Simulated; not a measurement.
## AlRh in space group Pm-3m: the states at the Fermi level

Input file:

```yaml
crystal:
  lattice:
    - [2.97732247, 0.0, 0.0]
    - [0.0, 2.97732247, 0.0]
    - [0.0, 0.0, 2.97732247]
  atoms:
    - { symbol: Al, position: [0.0, 0.0, 0.0] }
    - { symbol: Rh, position: [0.5, 0.5, 0.5] }
basis:
  ecutwfc: 420
kpoints:
  mp_grid: { grid: [14, 14, 14] }
hamiltonian:
  xc: pbe
scf:
  occupations: { method: gaussian, width: 0.05 }
output:
  forces: true
  eigenvalues: true
  eigenstates:
    nscf_kmesh: { grid: [34, 34, 34] }
    top_band: c6
    de_dk: true
    localisation: true
  stress: true
checkpoint:
  write: ck
  compress: false
  write_wavefunctions: false
  write_every: 100000
```

Run with:

```sh
dft run input.yaml --threads 1 --pin off --max-ram 3072MiB --backend cpu --events-out ev --progress --plain --runs-dir out
```

Theory: DFT PBE, scalar-relativistic, plane waves, PAW; levels and slopes on a dense k mesh at the converged density. No spin polarisation. k mesh for the levels: 34×34×34. Cell and positions as given, without relaxation (residual pressure 5 GPa). The cell comes from a database of computed structures, not from a measurement.

Part 1: The sheets

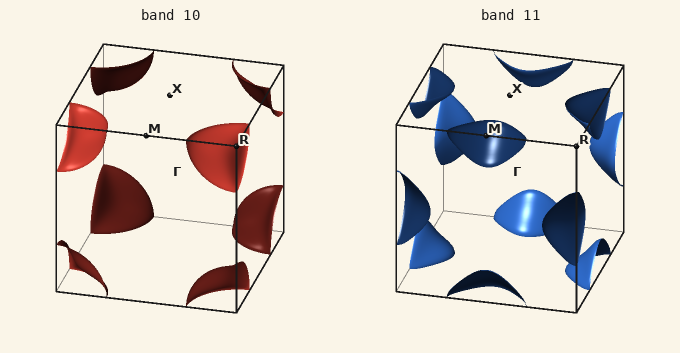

Fermi surface of this crystal. Each panel holds one band. The brighter face of a sheet looks towards empty states.

**Summarise the topology of this Fermi surface.**

Two bands cross the Fermi level; this is a three-dimensional metal.

Band 10: one hole pocket centred at R (5.6 % of the zone).
Band 11: three electron pockets centred at M (each 1.9 % of the zone).
A pocket cut by a face of the zone is counted once with the part on the opposite face.

Part 2: Cuts and bands

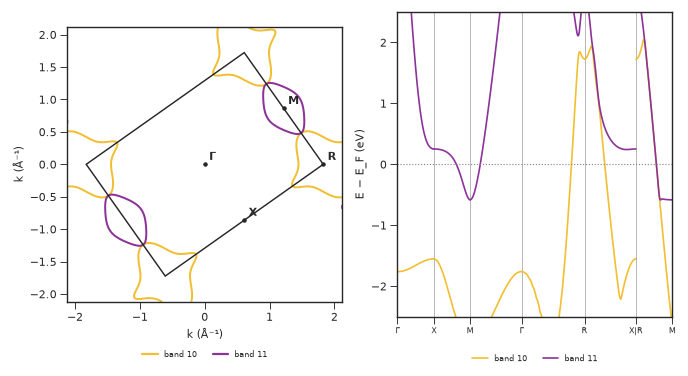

This crystal: cut through the Fermi surface in the plane through Γ, R and M, and the bands that cross the Fermi level.

**Give each band's level at the labelled points, in eV from the Fermi level.**

```csv
band,Γ,R,M,X
band 10,−1.76,+1.73,below,−1.55
band 11,above,above,−0.58,+0.25
```

Negative values are filled states; "above" and "below" lie outside the plotted window.

Part 3: Speeds

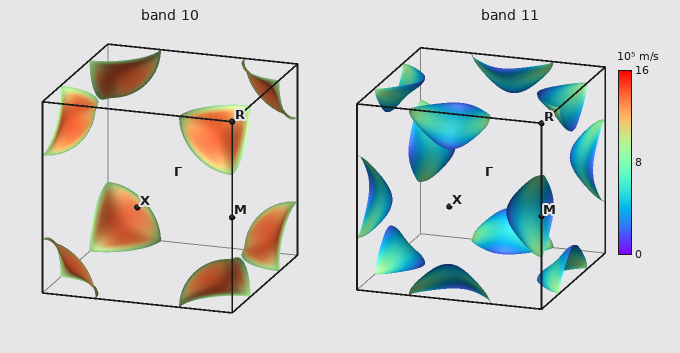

Fermi surface of this crystal, coloured by the Fermi speed.

**How fast are the electrons on each sheet?**

Band 10: 9.0 to 14 × 10⁵ m/s over most of the sheet, 12 × 10⁵ m/s on average over states. Band 11: 2.2 to 8.6 × 10⁵ m/s over most of the sheet, 4.5 × 10⁵ m/s on average over states.

**Which of these bands adds most to the density of states at the Fermi level?**

Band 11, with 0.37 of 0.47 states/eV per cell.

Part 4: Weight on the atoms

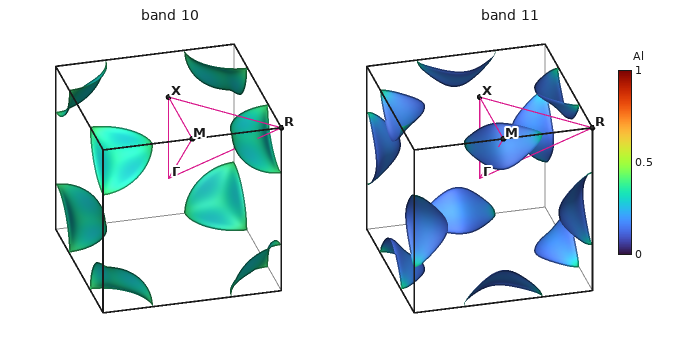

Fermi surface of this crystal, coloured by the weight of the states on Al (Voronoi cells).

**How much Al character do the sheets have, and what else?**

Band 10: Rh (66 %) and Al (34 %). Band 11: Rh (83 %) and Al (17 %).

Part 5: Nesting

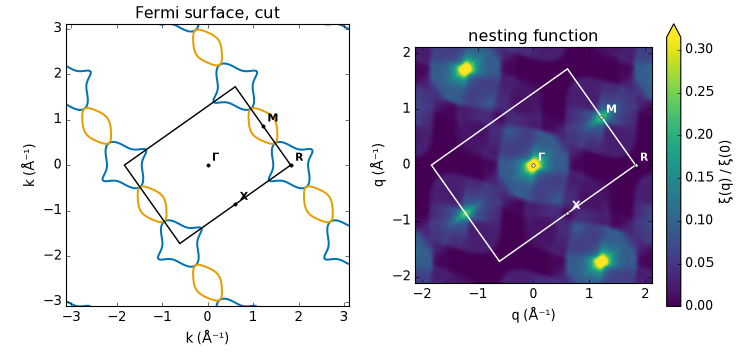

This crystal: a cut of the Fermi surface and the nesting function ξ(q) = Σ δ(ε_k) δ(ε_k+q) over all sheets (each δ a Gaussian as wide as the level changes between mesh points, at least 0.03 eV; heights depend on it), both in the plane through Γ, R and M.

**Where is the strongest nesting away from q = 0?**

The highest maximum lies at M, at q = (0.00, −0.50, −0.50) in units of the primitive reciprocal vectors. It reaches 0.29 of the value at q = 0, against a mean of 0.04. A peak of ξ alone doesn't prove an instability there.

Part 6: Quantum oscillations

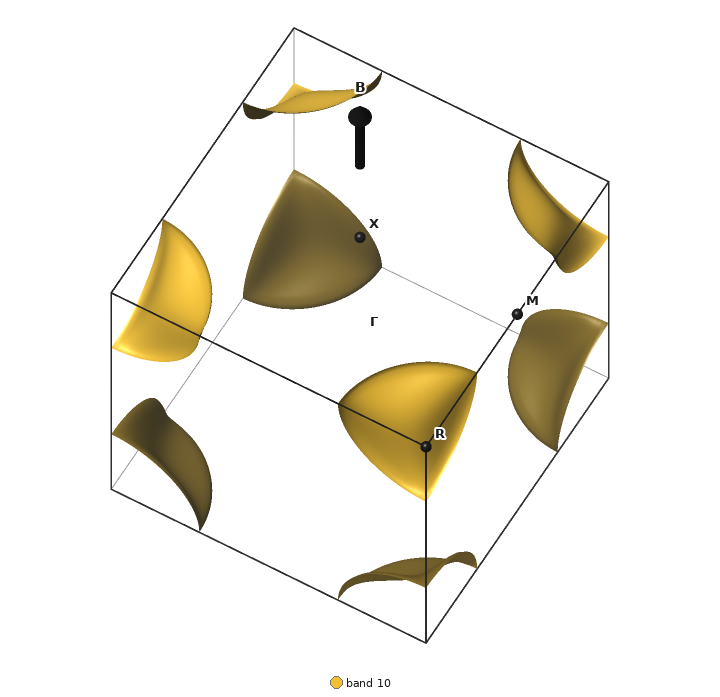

A band of this crystal with a closed pocket at the Fermi level (other bands may have more); the arrow B points along ⟨100⟩. One band is drawn. The brighter face of a sheet looks towards empty states. Conventional cell: a = 2.98 Å, b = 2.98 Å, c = 2.98 Å, α = 90.00°, β = 90.00°, γ = 90.00°.

**Estimate the largest cross-section normal to ⟨100⟩, and the quantum-oscillation frequency for a field along ⟨100⟩, of the pocket of band 10 at R.**

The hole pocket of band 10 at R: about 1.0 Å⁻², so F = ħA/2πe ≈ 11 kT; it holds 0.11 holes per cell.

Spin-orbit coupling is left out; with Rh it can split, shift or remove sheets. Necks and pockets thinner than about two mesh steps aren't resolved, so separate pockets may in truth be joined.

The run (self-consistency and the dense mesh) took 15 s on 1 thread of Arm Neoverse V2, with other jobs on the host, peak memory 0.47 GiB.
